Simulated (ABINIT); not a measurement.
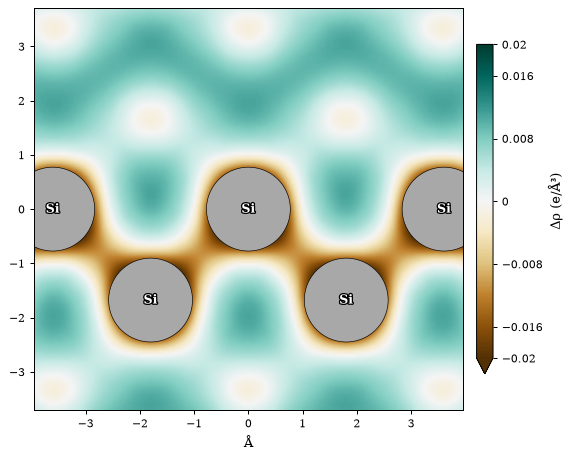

Si. Difference of the valence pseudo-densities of two functionals at the same geometry, on the (110) plane of the calculation cell: one of BLYP and REVPBE less the other.

Space group I4₁/amd; a cell that goes back to a database of computed crystals (as listed there, or changed since), not necessarily the ambient phase.

Both computed with ABINIT (plane waves, PAW), on the same k-point mesh. Grey discs cover the atomic cores.

Which was subtracted from which, and what does the map show?

It is REVPBE less BLYP. Against BLYP, REVPBE gives less density around Si (−0.007 e/Å³ on average at 0.9 Å from the nucleus), more density in the space between the atoms (+0.008 e/Å³ on average) and a change of −0.011 e/Å³ at the midpoint of Si–Si.

Wall time of the runs with 2 atoms in the input: revPBE single point, 21 s; BLYP single point, 22 s. They ran on one thread of Arm Neoverse V2. The times give a sense of scale, and aren't a controlled comparison. The hosts were shared with other jobs.
